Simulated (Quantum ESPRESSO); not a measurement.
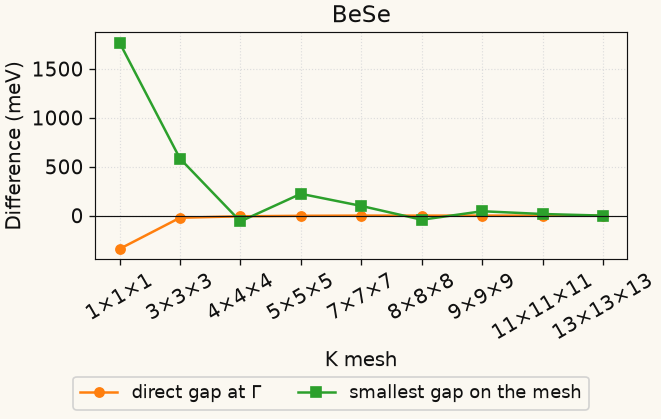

Gaps of zincblende BeSe, space group F-43m (No. 216), 2 atoms in the primitive cell (cubic a = 5.070 Å) as the k mesh is raised, all else fixed. The plot shows differences from the last run. Method: PBEsol, PseudoDojo 0.4.1 SR PBEsol standard, no spin polarisation, no spin-orbit coupling, 1197 eV cutoff, cold smearing of 0.1 eV (Quantum ESPRESSO 7.5).

**Which k mesh is enough for 10 meV?**

The direct gap at Γ starts −341 meV from the last run and stays within 10 meV of it from 4×4×4 on. The smallest gap on the mesh also hangs on how near the points fall to the band edges: over the last three meshes it lies between 2.435 and 2.479 eV, so it isn't settled to 10 meV.

| k mesh | direct gap at Γ (eV) | smallest gap on the mesh (eV) |
| --- | --- | --- |
| 1×1×1 | 4.205 | 4.204 |
| 3×3×3 | 4.524 | 3.018 |
| 4×4×4 | 4.539 | 2.375 |
| 5×5×5 | 4.544 | 2.658 |
| 7×7×7 | 4.546 | 2.534 |
| 8×8×8 | 4.546 | 2.392 |
| 9×9×9 | 4.546 | 2.479 |
| 11×11×11 | 4.546 | 2.451 |
| 13×13×13 | 4.546 | 2.435 |

Spin-orbit coupling is left out, which matters for Se. LDA, GGA and most meta-GGA functionals understate gaps.

Timing: 9 timed runs behind this (PBEsol single point; inputs of 2 atoms) took 1.9 to 67 s of wall time each (median 15 s), on one thread of Intel Xeon Platinum 8124M (Skylake/Cascade Lake). Launch command: `OMP_NUM_THREADS=1 pw.x -in pw.in > pw.out`. The hosts were shared with other jobs.
